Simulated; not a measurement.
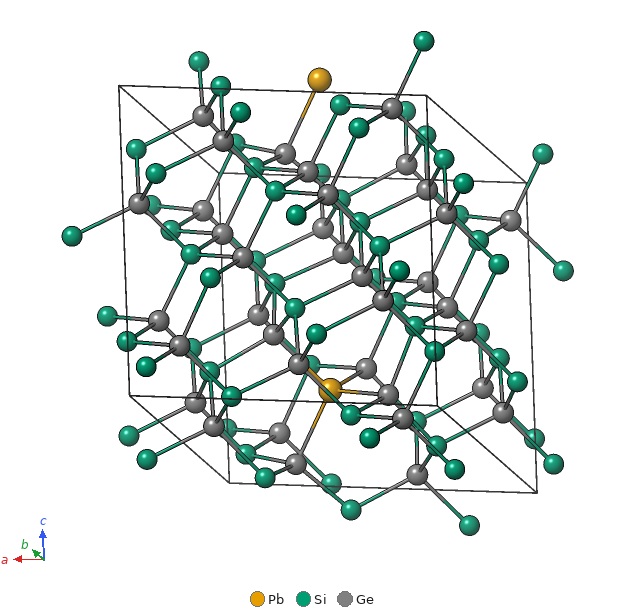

Ball-and-stick model, viewed from a general direction. The wireframe shows the simulation cell. Some neighbours outside the box are added. Cell: a = 10.226 Å, b = 10.226 Å, c = 10.226 Å, α = 83.80°, β = 83.80°, γ = 83.80°.

Give a description of the structure.

It has the composition Si$_{23}$Ge$_{24}$Pb. Its lattice is rhombohedral (trigonal R), its space group R3 (No. 146). Counting shared atoms by their share gives 23 Si, 24 Ge, 1 Pb, or 48 atoms. Pb is coordinated by four Ge in a tetrahedral arrangement at about 2.7 Å. Si is linked to four Ge in a tetrahedral arrangement at about 2.4 Å. Counting contacts within bonding distance, the coordination numbers are Ge 4. The bonds build a three-dimensional framework.

The structure was taken from a structure listed in the Materials Project, repeated into a supercell with a point defect put in. The atoms were relaxed in a fixed cell with DFT PBE, scalar-relativistic, plane waves, PAW.

A run of the PBE relaxation behind this (48 atoms in its input) needed 6.9 min on 4 threads of Arm Neoverse V1, with a peak memory of 4.7 GiB. Command: `dft run input.yaml --threads 4 --pin off --max-ram 6144MiB --backend cpu --events-out ev --progress --plain --runs-dir out`. The host was shared, and the program was a development build.
